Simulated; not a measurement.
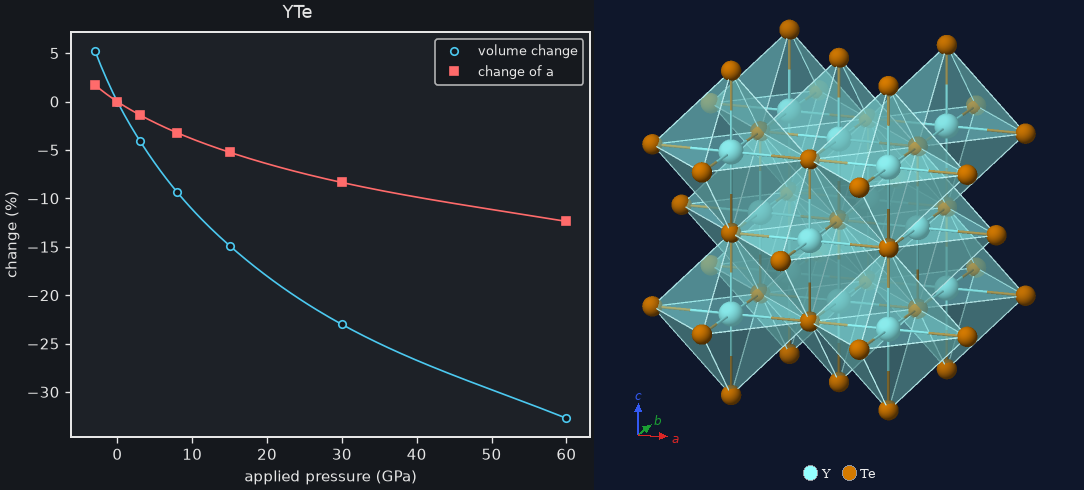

Caption: Volume change and change of a against applied pressure for YTe, space group Fm-3m (No. 225). The conventional cell is drawn beside the plot.

The change of b equals the change of a; the change of c equals the change of a.

The volume change falls from 5.27 % at applied pressure −3 GPa to −32.71 % at 60 GPa. The change of a falls from 1.73 % at applied pressure −3 GPa to −12.37 % at 60 GPa. The solid is metallic at every point.

Computed with an electronic-structure code: volume, enthalpy and cell of a crystal along a series of hydrostatic pressures at zero temperature, keeping its symmetry; changes are against the given cell; the k mesh follows the cell and the gap; plane waves with PAW datasets, Γ-centred k mesh. Level: r2SCAN, no spin polarisation.

| setting | value |
| --- | --- |
| wave cutoff | 500 eV |
| occupations | Gaussian |
| k mesh at zero pressure | 12×12×12 |
| smearing width at zero pressure | 0.1 eV |

Structure:
```xyz
2
Lattice="0.0000 3.0824 3.0824 3.0824 0.0000 3.0824 3.0824 3.0824 0.0000" Properties=species:S:1:pos:R:3 pbc="T T T"
Y     0.0000    0.0000    0.0000
Te    3.0824    3.0824    3.0824
```

Timing: 7 timed runs behind this (inputs of 2 atoms) took 10 to 55 s of wall time each (median 12 s), on one thread of AMD EPYC 9R45 (Zen 5) or Arm Neoverse V1. Of these: r2SCAN cell relaxation, 55 s. The hosts were shared, and the program was a development build.
